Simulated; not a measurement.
GeSi$_{23}$C$_{24}$: single-point calculation (part 1 of 2)

The run: single-point calculation of GeSi$_{23}$C$_{24}$ (defect cell, 48 atoms in the cell). Method and program: DFT PBE, scalar-relativistic, plane waves, PAW, spin-polarised.

The structure derives from an entry of the Crystallography Open Database.

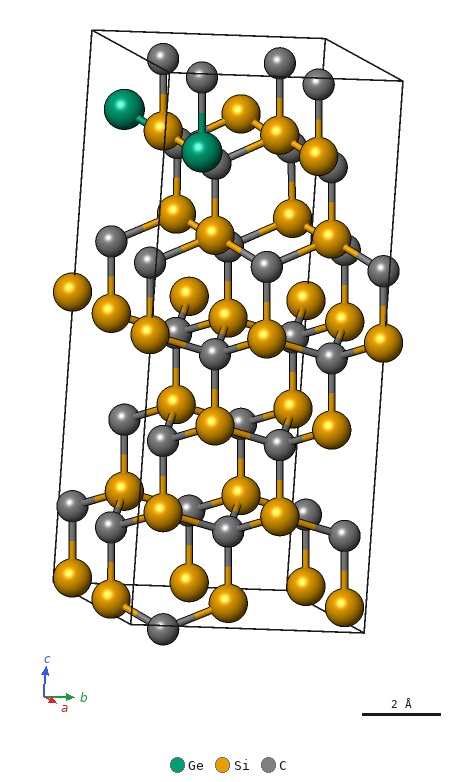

*The input geometry (ball-and-stick view of the cell of the calculation, seen slightly off an axis). An atom can appear more than once, as a periodic image.*

**Input file**
```yaml
crystal:
  lattice:
    - [-6.1556, 0.0, 0.0]
    - [-3.0778, -5.335, 0.0]
    - [-3.0778, 0.0, 15.1219]
  atoms:
    - { symbol: Ge, position: [0.9871632809, 0.1668115241, 0.8578651472] }
    - { symbol: Si, position: [0.4870672755, 0.1674247532, 0.8574541269] }
    - { symbol: Si, position: [0.9879537816, 0.6665247393, 0.8574660657] }
    - { symbol: Si, position: [0.4870729417, 0.6665287477, 0.8574613083] }
    - { symbol: Si, position: [0.9037902941, 0.8335588579, 0.3578740828] }
    - { symbol: Si, position: [0.4037978728, 0.8337135416, 0.357686422] }
    - { symbol: Si, position: [0.9040907881, 0.3333279277, 0.35772284] }
    - { symbol: Si, position: [0.4038596692, 0.3333350427, 0.3577203441] }
    - { symbol: Si, position: [0.9872165784, 0.5002647491, 0.524287047] }
    - { symbol: Si, position: [0.4875883187, 0.5002589484, 0.5235536234] }
    - { symbol: Si, position: [0.9872069632, 0.0002486329, 0.5243288044] }
    - { symbol: Si, position: [0.4872099043, 0.0002463001, 0.5243228475] }
    - { symbol: Si, position: [0.7359441066, 0.5014364834, 0.0256911202] }
    - { symbol: Si, position: [0.2371276758, 0.5000890089, 0.0246938604] }
    - { symbol: Si, position: [0.7359880175, 0.9994001168, 0.0256613857] }
    - { symbol: Si, position: [0.2379746285, 0.9993961662, 0.0256704796] }
    - { symbol: Si, position: [0.7371580424, 0.833580499, 0.6910770379] }
    - { symbol: Si, position: [0.2384777323, 0.831925846, 0.6901164925] }
    - { symbol: Si, position: [0.7360285421, 0.3344068201, 0.6901102143] }
    - { symbol: Si, position: [0.238443435, 0.3343878236, 0.6901164361] }
    - { symbol: Si, position: [0.8204540958, 0.166689876, 0.1914162105] }
    - { symbol: Si, position: [0.3202577236, 0.1668024399, 0.1917126402] }
    - { symbol: Si, position: [0.8203177736, 0.6667129654, 0.1918288811] }
    - { symbol: Si, position: [0.3201657978, 0.6667111416, 0.1918205959] }
    - { symbol: C, position: [0.9244841425, 0.5002993796, 0.6497188049] }
    - { symbol: C, position: [0.4252488023, 0.5003039573, 0.6481669245] }
    - { symbol: C, position: [0.9244840603, 1.0003249768, 0.6497495827] }
    - { symbol: C, position: [0.4244329938, 1.0003213985, 0.6497418938] }
    - { symbol: C, position: [0.6736755913, 0.5008614823, 0.1508177464] }
    - { symbol: C, position: [0.1743800685, 0.50003986, 0.1502156054] }
    - { symbol: C, position: [0.6737460459, -0.0004657921, 0.1507619444] }
    - { symbol: C, position: [0.1749790432, -0.0004540586, 0.150763137] }
    - { symbol: C, position: [0.9221854355, 0.1668553159, 0.9878081335] }
    - { symbol: C, position: [0.4247474466, 0.1667240413, 0.9828013606] }
    - { symbol: C, position: [0.9246194273, 0.6668446529, 0.9828003332] }
    - { symbol: C, position: [0.4247649558, 0.6668443049, 0.9827980232] }
    - { symbol: C, position: [0.8412927751, 0.8335935628, 0.482816679] }
    - { symbol: C, position: [0.3412964724, 0.8338544686, 0.4825349421] }
    - { symbol: C, position: [0.8417548982, 0.3333158249, 0.4825592941] }
    - { symbol: C, position: [0.3413573534, 0.3333200525, 0.4825558171] }
    - { symbol: C, position: [0.6745524845, 0.8335686605, 0.8163473909] }
    - { symbol: C, position: [0.180473284, 0.8236376086, 0.8144204113] }
    - { symbol: C, position: [0.6656109022, 0.3385137505, 0.8144148958] }
    - { symbol: C, position: [0.1804650758, 0.3385119455, 0.8144183504] }
    - { symbol: C, position: [0.7579363812, 0.1667052806, 0.3164387184] }
    - { symbol: C, position: [0.2578114807, 0.1669191553, 0.3164565536] }
    - { symbol: C, position: [0.7579812997, 0.6666913216, 0.31666795] }
    - { symbol: C, position: [0.2576649109, 0.6667001097, 0.3166602424] }
magnetization:
  spin_polarized: true
basis:
  ecutwfc: 420
  fft_grid_basis: typed
kpoints:
  mp_grid: { grid: [2, 2, 2] }
hamiltonian:
  xc: pbe
  pseudopotentials: { kind: paw }
scf:
  occupations: { method: gaussian, width: 0.05 }
  n_extra_bands: 18
output:
  forces: true
  stress: false
  eigenvalues: true
  bader: false
  write_density: false
  volumetric_format: npy
  populations: true
  band_densities: [{ e_range: [-1.6, -0.99] }, { e_range: [0.99, 1.6] }]
  dos:
    e_range: [-30, 8]
    de: 0.02
    method: { smearing: { sigma: 0.03, scheme: gaussian } }
    projected: { site_lists: { C: [C], Ge: [Ge], Si: [Si] } }
checkpoint:
  read: start.run
  write: ck
  compress: false
  write_wavefunctions: false
  write_every: 100000
```

Hardware: 4 threads of Arm Neoverse V1, 24 GiB of memory available, shared host.

Launch command:
```bash
dft run input.yaml --threads 4 --pin off --max-ram 10240MiB --backend cpu --events-out ev --progress --plain --runs-dir out
```

**Output**
```
Warning: at least one further symmetry operation maps every atom of the structure, as the run holds it, onto an atom to within 3.79e-5 (fractional), and is not used: no operation is sought that the atoms, as the run holds them, miss by more than 2.00e-5, twice crystal.symmetry.tolerance (1.0e-5). The run uses 1 unitary operations. The run imposes no operation that its atoms and lattice do not hold. Figures that only the operations left out would make equal are not made equal, and some can differ by far more than the structure misses those operations by: interpolated phonon frequencies and what the tetrahedron methods give by atom among them (crystal.symmetry.tolerance lists what is known). If the more symmetric structure is meant (of a frozen-density pass: in the run whose state it reads), write the positions to more decimals or symmetrise them. If the atoms are displaced on purpose, the operation is rightly left out
Warning: checkpoint.read: spin seed differs: saved e5b1bc24a072…, current 083a080d8c0e…; the loaded state replaces the seed-built initial guess (but the starting_ns of a DFT+U solve that opens without the state's occupation matrices), so the run may converge into the producing seed's basin, or, where the symmetry group that follows from this deck's starting moments and starting_ns does not hold the saved magnetisation, lose that magnetisation at its first build. Where atoms have moved since the state was saved, this difference can also decide whether moments are moved with them. A self-consistent run of this deck without the state starts from its starting moments and, under a DFT+U term, its starting_ns
scf.n_extra_bands = 18 over 101 filled bands (N_el = 202.0): the run solves 119 bands
Engine: dft, aarch64-unknown-linux-gnu
Pseudopotentials: kind: paw
Pseudopotential: Ge, paw, valence charge 14, recommended cutoff 420 eV (normal), Ge.paw
Pseudopotential: Si, paw, valence charge 4, recommended cutoff 420 eV (normal), Si.paw
Pseudopotential: C, paw, valence charge 4, recommended cutoff 420 eV (normal), C.paw
Functional definition: PBE
  parameter kappa = 0.804
  parameter beta = 0.06672455060314922
  exchange = pbe_x(kappa = kappa, mu = beta*pi^2/3)
  correlation = pbe_c(beta = beta)
Crystal: 48 atoms, lattice volume = 496.605 Å³
Basis set: ecut = 420 eV, 9737 PW (Γ), exchange–correlation on 90×90×216 points (8 copies of the dense FFT grid, shifted against one another)
Bands: 119, of which v1, the nominal top of the filled ones, is band 101 counted from 1 (100 counted from 0)
Symmetry: 1 space group operations
Space group: P1 (ITA 1), of the structure as read, at distance tolerance 7.9e-5 Å
k-points: 8
Non-local potential: Ge, projectors of the file, l = 0: 2, l = 1: 2, l = 2: 3, l = 3: 1
Non-local potential: Si, projectors of the file, l = 0: 2, l = 1: 2, l = 2: 2
Non-local potential: C, projectors of the file, l = 0: 2, l = 1: 2, l = 2: 1
PAW form: soft (Blöchl's): semilocal exchange-correlation on the pseudo side does not see the compensation charge
PAW one-centre angular grid: Ge, 590 points (default); XC on 64 Gauss nodes
PAW one-centre angular grid: Si, 110 points (default); XC on 64 Gauss nodes
PAW one-centre angular grid: C, 110 points (default); XC on 64 Gauss nodes
Initial density: read from a saved state, or passed on in memory by an earlier SCF of this step, an earlier step, the calling program or the single point that the run made first
Stability of the state it starts from, as read at its close in the collinear treatment: not read negative (Ritz values of 1 − χ₀K, real part plus size of imaginary part, from 0.71 to 0.91, by its mixing steps under no symmetry); its run was given moments
Initial wavefunctions: pseudopotential atomic-orbital guess
Functional: x = pbe(κ = 0.804, μ = 0.2195149727645171), c = pbe(β = 0.06672455060314922)
iter 1 solved again at ethr=1.03e-7 eV; its pass at ethr=3.10e-3 eV (dr2=2.07e-4 eV) is discarded
SCF iter   1: F=—  HF=-24947.987068 eV  |F-HF|=—  |Δ(HF+E_count)|=         —  Δρ=3.43e-7 (↑3.35e-7 ↓3.43e-7)  dr2=1.36e-9  dr2_m=1.21e-10  M=0.000 μB ∫|m|=0.000 μB  β_m=0.30  ethr=1.03e-7  ⟨swp⟩=4.1  Hψ=15144  notcnv=0
eigensolver tolerance schedule: the retry pair's looser diagonalisation over-reported the residual by 153011.21 of it (diagonalisation noise at an unbounded share of the residual, at the tolerance the schedule requests for it); recorded, not acted on — ethr = c·dr2/N_el stays at c = 1.0e-1
preconditioner: auto → Resta (q_TF=auto, 2.348 Å⁻¹)  ε∞=6.2  [insulator: Δε(μ)=1.995 eV  Ē_g=10.091 eV  σ=0.050 eV  W_gap=1.00  n_scr=102 (ndim 8)  ℏωp=23.1 eV  f_vac=0.000  D(μ)=0.00/eV (n_scr^D=0)  ε∞_Penn≈6.2]
spin=Collinear: Resta preconditioning applied to the charge; magnetization (m = ρ↑ − ρ↓) channel mixes plain (no charge-response kernel on spin).
SCF iter   2: F=—  HF=-24947.987342 eV  |F-HF|=—  |Δ(HF+E_count)|=   2.74e-4  Δρ=2.52e-7 (↑2.48e-7 ↓2.52e-7)  dr2=5.78e-10  dr2_m=7.40e-11  M=0.000 μB ∫|m|=0.000 μB  β_m=0.35  ethr=1.00e-12  ⟨swp⟩=9.1  Hψ=7685  notcnv=0
SCF iter   3: F=-24947.987342 eV  HF=-24947.987342 eV  |F-HF|=1.49e-10  |Δ(HF+E_count)|=  1.31e-10  Δρ=1.79e-7 (↑1.74e-7 ↓1.79e-7)  dr2=2.97e-10  dr2_m=4.17e-11  M=0.000 μB ∫|m|=0.000 μB  ethr=1.00e-12  ⟨swp⟩=1.0  Hψ=3874  notcnv=0
SCF 1 converged in 3 iterations: F = -24947.987342 eV  dr2 = 2.97e-10
  greatest PAW one-centre occupation: 0.998 electrons in one spin orbital (limit 2), on the Ge atom at site 0 (counted from 0), in its partial waves of l = 2
SCF converged after 3 iterations
Magnetization: 0.0000 μB (101.0000 up, 101.0000 down)
Absolute magnetization: 0.0000 μB (∫|ρ↑−ρ↓|, with the PAW one-centre terms)
Spin contamination: 0.0000 ħ² per cell (⟨S²⟩ above its minimum at these occupations)
Per-site moments (μB) at R_I (Å): [(-4.879218661521039e-7, 0.8021811882006421), (-1.5885809207418528e-7, 0.7701969974322526), (-1.6085602803862628e-7, 0.7701764045615197), (-1.6120151216326618e-7, 0.7701883512527952), (-6.9823597934113565e-9, 0.7767726008182914), (-7.383162637201847e-9, 0.7770744824168828), (-6.701072480178768e-9, 0.7765064009106164), (-7.134996183290733e-9, 0.7765187171518314), (-1.4352529491876307e-8, 0.777827963488046), (-1.0480566342355246e-8, 0.7771544475787825), (-1.4067070434251784e-8, 0.7775093093360401), (-1.3470337381384733e-8, 0.7775061893700449), (-1.1563503929980278e-7, 0.7732986571362973), (-2.7589893428949783e-8, 0.778557028962308), (-1.1577111037666649e-7, 0.7731419998847642), (-1.1627004348268795e-7, 0.7731475620282359), (-2.0651143284348285e-8, 0.777282066059694), (-1.1589909098040893e-7, 0.7752901554151895), (-1.1544410505637537e-7, 0.7751497326442257), (-1.1526918116720108e-7, 0.7751532673387043), (-4.154996333301365e-9, 0.7775430075949684), (-1.7192487424660768e-8, 0.7756960837515162), (-1.69742818054889e-8, 0.7757977179383723), (-1.7984200785010384e-8, 0.7757996724889775), (2.353083501249247e-7, 0.776933722830546), (3.7017066460372216e-7, 0.7751497326442257), (2.3576422084390432e-7, 0.7769408114202507), (2.3431803945919602e-7, 0.7769280748686711), (1.5088191907762965e-7, 0.7757977179383723), (-6.824011506889642e-9, 0.7775660534280984), (1.512310496667683e-7, 0.7757049354475399), (1.514825856605257e-7, 0.7756960837515162), (8.173704962849641e-7, 0.7731419998847642), (4.2795848616601813e-7, 0.7787825890061186), (4.2898114869945805e-7, 0.7785736365809497), (4.2636572143867515e-7, 0.778557028962308), (6.916036651986243e-8, 0.7775061893700449), (4.0274859036843835e-8, 0.777449696565757), (4.1722021285512405e-8, 0.7771544475787825), (4.0991936631156456e-8, 0.7771602235729492), (5.129549198108748e-7, 0.778008657254917), (7.396869439135493e-7, 0.7701764045615197), (7.371507000548533e-7, 0.7701969974322526), (7.354541776027441e-7, 0.7702037528679104), (6.229961218727343e-9, 0.7772313421196217), (3.2071106104779786e-8, 0.7765064009106164), (3.3234514497022387e-8, 0.776781399524805), (3.259403799820644e-8, 0.7767726008182914)]
Free energy (F): -24947.987342 eV
Harris-Foulkes:  -24947.987342 eV  (|F-HF|=1.49e-10)
Internal energy: -24947.987342 eV  (E = F + TS)
E sigma→0 (E₀):  -24947.987342 eV
Fermi energy:    10.723576 eV
--- Per-component energies (eV) ---
  E_band       = 579.167426
  E_kinetic    = 3337.981343
  E_local      = -5646.735113  (includes V_loc(G=0)·N_el)
  E_nonlocal   = 1640.797533
  E_hartree    = 2214.651756
  E_xc         = -2553.481630
  E_vxc        = -2644.266914  (∫ρ·V_xc dr)
  E_paw        = -16201.347209  (= ΣΔE_a)
  E_vpaw       = -537.913293  (= ΣTr[D̂ρ^β])
  E_aug_tail   = 0.000638  (compensation charges beyond the density's cutoff)
  E_ewald      = -7739.854660
  E_smearing   = -0.000000  (= −TS)
  E_closure    = -0.000000  (closes the sum)
  Σ components = -24947.987342   (vs F -24947.987342, Δ=0.00e0)
```

Timing: the run behind this (48 atoms in its input, 3 SCF iterations) took 31 s (wall time) on 4 threads of Arm Neoverse V1. The machine was shared with other jobs. The program was a development build.
